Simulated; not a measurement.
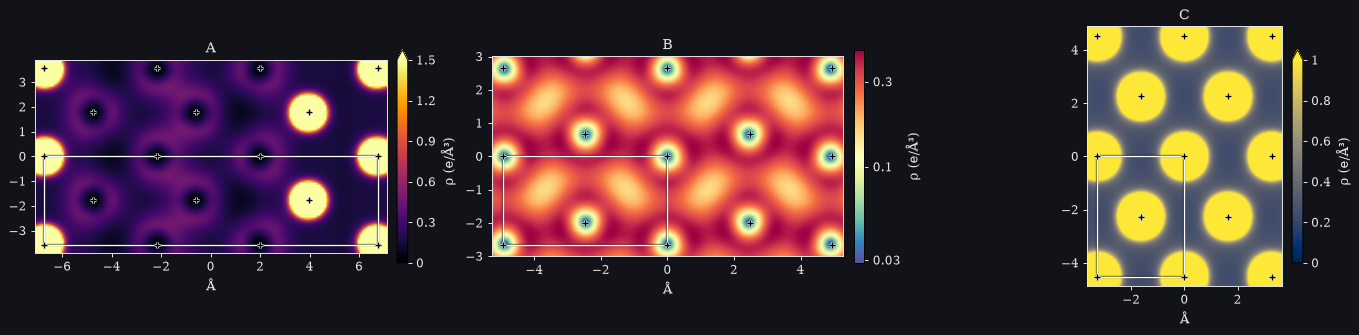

The valence electron density of 3 systems, each on a plane through atoms (crosses mark nuclei in the plane).

All numbers below come from an electronic-structure code, DFT r2SCAN, scalar-relativistic, plane waves, PAW.

System 1: Si, the (010) plane of the conventional cell. Space group I4₁/amd; a structure from a database of computed crystals, not necessarily the ambient phase; changed on purpose from its base cell (strain +0.040 along x and y, +0.000 along z, atoms carried along); computed pressure about −6 GPa in this cell.

```
Si
1.0
     4.93245    0.00000    0.00000
     0.00000    4.93245    0.00000
     0.00000    0.00000    2.65853
Si
4
Direct
  0.50000 0.00000 0.25000
  0.00000 0.50000 0.75000
  0.00000 0.00000 0.50000
  0.50000 0.50000 0.00000
```

System 2: Ta, the (101̄) plane of the conventional cell. Space group I4/mmm; changed on purpose from its base cell (strain -0.0600 x Voigt [1, 0, 0, 0, 0, 0], atoms carried along); computed pressure about 15 GPa in this cell; computed without spin polarisation.

System 3: TiSi2, the (100) plane of the conventional cell. Space group Cmcm; a cell that goes back to a database of computed crystals (as listed there, or changed since), not necessarily the ambient phase; computed without spin polarisation.

```
Ti Si
1.0
     3.52841    0.00000    0.00000
     0.00000   13.51088    0.00000
     0.00000    0.00000    3.56456
Ti Si
4 8
Direct
  0.00000 0.10317 0.75000
  0.50000 0.60317 0.75000
  0.00000 0.89683 0.25000
  0.50000 0.39683 0.25000
  0.00000 0.44170 0.75000
  0.50000 0.94170 0.75000
  0.00000 0.55830 0.25000
  0.50000 0.05830 0.25000
  0.00000 0.75019 0.75000
  0.50000 0.25019 0.75000
  0.00000 0.24981 0.25000
  0.50000 0.74981 0.25000
```

**Which map belongs to which system?**

Panel A is system 3, TiSi2: the plane holds Ti and Si. Si–Si (2.38 Å): the density is about 0.46 e/Å³ at the midpoint. Panel B is system 1, Si: the plane holds Si. Si–Si (2.55 Å): ρ is about 0.41 e/Å³ halfway. Panel C is system 2, Ta: the plane holds Ta. Ta–Ta (2.80 Å): ρ at the midpoint is about 0.33 e/Å³.

Wall times: r2SCAN single point (2 runs), 40 to 56 s each on one thread of Intel Xeon at 2.5 GHz (Skylake/Cascade Lake); r2SCAN cell relaxation (6 atoms), 3.2 min on one thread of Arm Neoverse V2. Launch command: `dft run input.yaml --threads 1 --pin off --max-ram 2560MiB --backend cpu --events-out ev --progress --plain --runs-dir out`. Each time covers all that its run computed. The hosts were shared with other jobs. The program was a development build.
